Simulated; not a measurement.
## Run report: In24P24O, single-point calculation (part 2 of 2)

Continued. System: In24P24O (defect cell, 49 atoms in the cell). Method: DFT PBE, scalar-relativistic, plane waves, PAW, spin-polarised; cutoff 420 eV, 1×1×1 k-mesh, Gaussian smearing of 0.05 eV, collinear spins. The structure derives from a Materials Project entry.

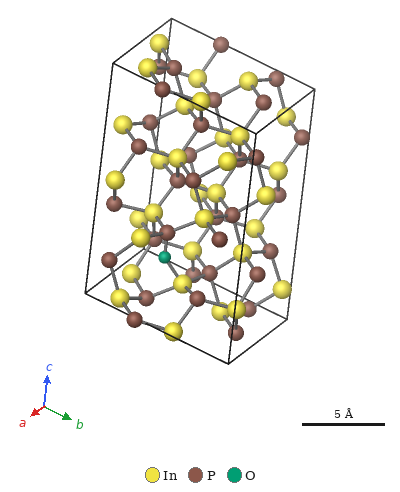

**Figure 1.** The input geometry (ball-and-stick view of the cell of the calculation, seen slightly off an axis).

## The program's output, continued
```
--- Forces (eV/Å), atoms counted from 1 ---
  atom   1  In     0.00169431    -0.00100704    -0.00505984
  atom   2  In    -0.00545221     0.00037267    -0.00401636
  atom   3  In     0.00721977    -0.01423067    -0.00460614
  atom   4  In     0.00170018    -0.00648470     0.00808798
  atom   5  In    -0.00109618     0.00384264    -0.00800992
  atom   6  In     0.00121872     0.00014046     0.00478987
  atom   7  In     0.00003731     0.00299213    -0.00793492
  atom   8  In    -0.00704914     0.00165659     0.00588724
  atom   9  In    -0.00131897     0.00336316    -0.00183512
  atom  10  In     0.00043617     0.00270774    -0.00165653
  atom  11  In     0.00375938    -0.00652200     0.00478500
  atom  12  In    -0.00506019     0.00752169     0.00991701
  atom  13  In     0.00048260    -0.00839982    -0.00215597
  atom  14  In     0.00570327    -0.00818809    -0.01365864
  atom  15  In     0.00550072    -0.00532657     0.00461907
  atom  16  In    -0.00413900    -0.00284508     0.00187336
  atom  17  In    -0.00161303    -0.00125941     0.00356356
  atom  18  In     0.02266512     0.00387290    -0.00500773
  atom  19  In     0.01332512     0.00217451    -0.00489744
  atom  20  In    -0.00342929     0.00005645    -0.00079566
  atom  21  In    -0.00524755     0.00632437    -0.00200985
  atom  22  In    -0.01083424    -0.00528448     0.00895352
  atom  23  In    -0.00699009    -0.00140043     0.00149723
  atom  24  In     0.00159224    -0.00558363    -0.00537016
  atom  25  P     -0.01019677     0.00607032     0.00223552
  atom  26  P     -0.00447938     0.00882325     0.00474853
  atom  27  P      0.00729164    -0.00030913     0.01031718
  atom  28  P     -0.00745351     0.00062953    -0.00386061
  atom  29  P     -0.01774318     0.01289283     0.00283517
  atom  30  P     -0.00202797     0.00657500    -0.00622144
  atom  31  P     -0.00229716    -0.00085560     0.00523050
  atom  32  P      0.00574937     0.01508084    -0.00099038
  atom  33  P      0.01040364     0.00193592    -0.00270108
  atom  34  P      0.00455127    -0.00418012     0.00235671
  atom  35  P     -0.00130749     0.01283065    -0.00342869
  atom  36  P      0.00665495    -0.01001679    -0.00751153
  atom  37  P     -0.00038573     0.00188327     0.00238469
  atom  38  P      0.00108758    -0.00408346     0.00527132
  atom  39  P     -0.00149397    -0.00075721    -0.00565540
  atom  40  P      0.00270283     0.00106895    -0.00720593
  atom  41  P      0.00088737    -0.00355962    -0.00211241
  atom  42  P     -0.00364875    -0.00380072     0.00602068
  atom  43  P      0.00137632    -0.00458595     0.00504851
  atom  44  P      0.00137106    -0.00387198     0.00163785
  atom  45  P      0.00416401    -0.00072439     0.00140129
  atom  46  P     -0.00185790    -0.00959931    -0.00536326
  atom  47  P     -0.00507865     0.00137729     0.00057116
  atom  48  P      0.00023000     0.00076243     0.00352728
  atom  49  O     -0.00161246     0.00790154     0.00450968
  max |Σ_I F_I| component: 1.91e-5 eV/Å
--- Band table (eV) ---
  k-point 0 ↑: bands = ["-12.7316", "-7.5605", "-7.5489", "-7.5453", "-7.5420", "-7.5366", "-7.5291", "-7.5269", "-7.5230", "-7.5189", "-7.5170", "-7.5142", "-7.5075", "-7.5038", "-7.5006", "-7.4980", "-7.4952", "-7.4908", "-7.4890", "-7.4823", "-7.4802", "-7.4618", "-7.4522", "-7.4187", "-7.3965", "-7.3911", "-7.3880", "-7.3825", "-7.3778", "-7.3719", "-7.3667", "-7.3650", "-7.3623", "-7.3613", "-7.3596", "-7.3590", "-7.3557", "-7.3535", "-7.3513", "-7.3496",
      "-7.3485", "-7.3468", "-7.3447", "-7.3434", "-7.3406", "-7.3404", "-7.3387", "-7.3374", "-7.3351", "-7.3329", "-7.3323", "-7.3301", "-7.3292", "-7.3271", "-7.3264", "-7.3233", "-7.3211", "-7.3188", "-7.3169", "-7.3112", "-7.3092", "-7.3037", "-7.2987", "-7.2928", "-7.2909", "-7.2885", "-7.2866", "-7.2849", "-7.2811", "-7.2801", "-7.2781", "-7.2769", "-7.2755", "-7.2715", "-7.2697", "-7.2695", "-7.2675", "-7.2657", "-7.2645", "-7.2627",
      "-7.2610", "-7.2607", "-7.2590", "-7.2575", "-7.2567", "-7.2560", "-7.2553", "-7.2515", "-7.2504", "-7.2494", "-7.2489", "-7.2471", "-7.2444", "-7.2442", "-7.2419", "-7.2403", "-7.2395", "-7.2387", "-7.2368", "-7.2358", "-7.2332", "-7.2312", "-7.2307", "-7.2301", "-7.2249", "-7.2225", "-7.2204", "-7.2164", "-7.2149", "-7.2089", "-7.1995", "-7.1875", "-7.1843", "-7.1818", "-7.1762", "-7.1698", "-7.1595", "-7.1565", "-7.1515", "-7.1421",
      "-7.1221", "-4.5858", "-3.9246", "-3.8027", "-3.4193", "-3.3072", "-3.2992", "-3.2957", "-3.2935", "-3.2876", "-3.2792", "-3.1095", "-2.9819", "-2.8703", "-2.7565", "-2.6838", "-2.6758", "-2.6298", "-2.5589", "-2.5044", "-2.4864", "-2.4726", "-2.4503", "-2.3336", "-2.1912", "0.5966", "1.0348", "1.0846", "1.1354", "1.1663", "1.1869", "1.2908", "1.3001", "1.4230", "1.5483", "1.5894", "1.6542", "1.8823", "1.9488", "2.2171",
      "2.2431", "2.3585", "2.3803", "2.3853", "2.3935", "2.4810", "2.7441", "2.9394", "3.0252", "3.1185", "3.4209", "3.5267", "3.6530", "3.7271", "3.8011", "3.9061", "4.2669", "4.3050", "4.3118", "4.4670", "4.5070", "4.5289", "4.5519", "4.6248", "4.6512", "4.8427", "4.8775", "4.8993", "4.9059", "4.9157", "4.9255", "4.9395", "4.9749", "4.9859", "5.0068", "5.0253", "5.0328", "5.0496", "5.0648", "5.0692",
      "5.0764", "5.0933", "5.1042", "5.1183", "5.1379", "5.1493", "5.2759", "5.6238", "5.6801", "5.7187", "5.7787", "5.8132", "5.8325", "5.8786", "6.1856", "6.2878", "6.6941", "6.7772", "6.8341", "7.4971", "8.0981", "8.3678", "8.5684", "8.6478", "8.8115", "8.8441", "9.2745", "9.4182", "9.4382", "9.5531", "9.5872", "9.6488", "9.6688", "9.7243", "9.7604", "9.7930", "9.8109"]
  k-point 0 ↓: bands = ["-12.7316", "-7.5605", "-7.5489", "-7.5453", "-7.5420", "-7.5366", "-7.5291", "-7.5269", "-7.5230", "-7.5189", "-7.5170", "-7.5142", "-7.5075", "-7.5038", "-7.5006", "-7.4980", "-7.4952", "-7.4908", "-7.4890", "-7.4823", "-7.4802", "-7.4618", "-7.4522", "-7.4187", "-7.3965", "-7.3911", "-7.3880", "-7.3825", "-7.3778", "-7.3719", "-7.3667", "-7.3650", "-7.3623", "-7.3613", "-7.3596", "-7.3590", "-7.3557", "-7.3535", "-7.3513", "-7.3496",
      "-7.3485", "-7.3468", "-7.3447", "-7.3434", "-7.3406", "-7.3404", "-7.3387", "-7.3374", "-7.3351", "-7.3329", "-7.3323", "-7.3301", "-7.3292", "-7.3271", "-7.3264", "-7.3233", "-7.3211", "-7.3188", "-7.3169", "-7.3112", "-7.3092", "-7.3037", "-7.2987", "-7.2928", "-7.2909", "-7.2885", "-7.2866", "-7.2849", "-7.2811", "-7.2801", "-7.2781", "-7.2769", "-7.2755", "-7.2715", "-7.2697", "-7.2695", "-7.2675", "-7.2657", "-7.2645", "-7.2627",
      "-7.2610", "-7.2607", "-7.2590", "-7.2575", "-7.2567", "-7.2560", "-7.2553", "-7.2515", "-7.2504", "-7.2494", "-7.2489", "-7.2471", "-7.2444", "-7.2442", "-7.2419", "-7.2403", "-7.2395", "-7.2387", "-7.2368", "-7.2358", "-7.2332", "-7.2312", "-7.2307", "-7.2301", "-7.2249", "-7.2225", "-7.2204", "-7.2164", "-7.2149", "-7.2089", "-7.1995", "-7.1875", "-7.1843", "-7.1818", "-7.1762", "-7.1698", "-7.1595", "-7.1565", "-7.1515", "-7.1421",
      "-7.1221", "-4.5858", "-3.9246", "-3.8027", "-3.4193", "-3.3072", "-3.2992", "-3.2957", "-3.2935", "-3.2876", "-3.2792", "-3.1095", "-2.9819", "-2.8703", "-2.7565", "-2.6838", "-2.6758", "-2.6298", "-2.5589", "-2.5044", "-2.4864", "-2.4726", "-2.4503", "-2.3336", "-2.1912", "0.5966", "1.0348", "1.0846", "1.1354", "1.1663", "1.1869", "1.2908", "1.3001", "1.4230", "1.5483", "1.5894", "1.6542", "1.8823", "1.9488", "2.2171",
      "2.2431", "2.3585", "2.3803", "2.3853", "2.3935", "2.4810", "2.7441", "2.9394", "3.0252", "3.1185", "3.4209", "3.5267", "3.6530", "3.7271", "3.8011", "3.9061", "4.2669", "4.3050", "4.3118", "4.4670", "4.5070", "4.5289", "4.5519", "4.6248", "4.6512", "4.8427", "4.8775", "4.8993", "4.9059", "4.9157", "4.9255", "4.9395", "4.9749", "4.9859", "5.0068", "5.0253", "5.0328", "5.0496", "5.0648", "5.0692",
      "5.0764", "5.0933", "5.1042", "5.1183", "5.1379", "5.1493", "5.2759", "5.6238", "5.6801", "5.7187", "5.7787", "5.8132", "5.8325", "5.8786", "6.1856", "6.2878", "6.6941", "6.7772", "6.8341", "7.4971", "8.0981", "8.3678", "8.5684", "8.6478", "8.8115", "8.8441", "9.2745", "9.4182", "9.4382", "9.5531", "9.5872", "9.6488", "9.6688", "9.7243", "9.7604", "9.7930", "9.8109"]
--- Löwdin populations: 49 sites ---
  site symbol       q [e]    m [muB]
     0     In     12.6766    -0.0000
     1     In     12.6777    -0.0000
     2     In     12.7003    -0.0000
     3     In     12.6681    -0.0000
     4     In     12.6797    -0.0000
     5     In     12.6764    -0.0000
     6     In     12.6791    -0.0000
     7     In     12.6809    -0.0000
     8     In     12.6789    -0.0000
     9     In     12.6799    -0.0000
    10     In     12.6803    -0.0000
    11     In     12.6673    -0.0000
    12     In     12.6809    -0.0000
    13     In     12.4651     0.0000
    14     In     12.6810    -0.0000
    15     In     12.6937    -0.0000
    16     In     12.7499     0.0000
    17     In     12.6978    -0.0000
    18     In     12.6789    -0.0000
    19     In     12.6811    -0.0000
    20     In     12.6899    -0.0000
    21     In     12.6863    -0.0000
    22     In     12.6582    -0.0000
    23     In     12.6905    -0.0000
    24      P      5.2856     0.0000
    25      P      5.2646     0.0000
    26      P      4.5400     0.0000
    27      P      5.2774     0.0000
    28      P      5.2834     0.0000
    29      P      5.2740    -0.0000
    30      P      5.2678     0.0000
    31      P      5.2760     0.0000
    32      P      5.2783     0.0000
    33      P      5.2738     0.0000
    34      P      5.2682     0.0000
    35      P      5.2614     0.0000
    36      P      5.2642     0.0000
    37      P      5.2793     0.0000
    38      P      5.2761     0.0000
    39      P      5.2679     0.0000
    40      P      5.2736    -0.0000
    41      P      5.2837     0.0000
    42      P      5.2760    -0.0000
    43      P      5.2740    -0.0000
    44      P      5.2765     0.0000
    45      P      5.2766     0.0000
    46      P      5.2737     0.0000
    47      P      5.2755     0.0000
    48      O      6.7461    -0.0000
  spilling = 0.002757 (of n_electrons = 438.000000)
--- Band densities, each state counted as filled ---
  window                                       electrons  max residual (eV)  cut levels
  e_range: [-0.93, -0.32]            4.000000 + 4.000000             9.9e-7           0
  e_range: [0.32, 0.93]              1.000000 + 1.000000             2.6e-6           0
  e_range: [0.3, 0.36]               1.000000 + 1.000000             2.6e-6           0
  e_range: [-0.5, -0.3]              3.000000 + 3.000000             9.9e-7           0
  e_range: [-1.01, -0.85]            2.000000 + 2.000000             1.0e-6           0
  e_range: [0.9, 0.96]               1.000000 + 1.000000             2.4e-6           0
```

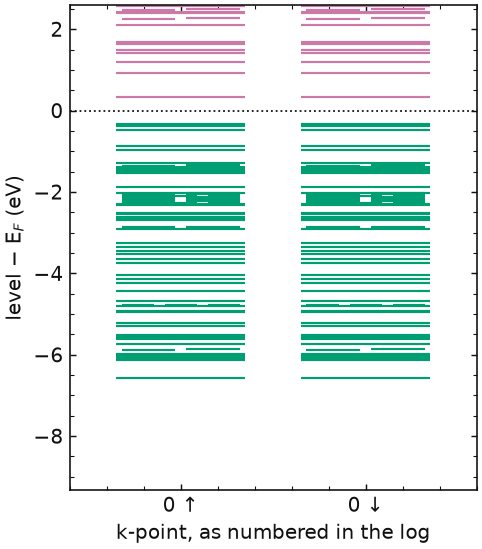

**Figure 2.** Kohn–Sham levels near the Fermi level (dotted) at the few k-points that the log prints; levels within 0.02 eV of each other stand side by side. Among these points the highest filled and lowest empty levels are 0.66 eV apart, which is the gap on the mesh.

Time and hardware: the run behind this (49 atoms in its input, 3 SCF iterations) took 36 s of wall time on 8 threads of Arm Neoverse N1, with a peak memory of 2.9 GiB. The command was `dft run input.yaml --threads 8 --pin off --max-ram 16384MiB --backend cpu --events-out ev --progress --plain --runs-dir out`. The host was shared, so the time is rough. The program was a development build.
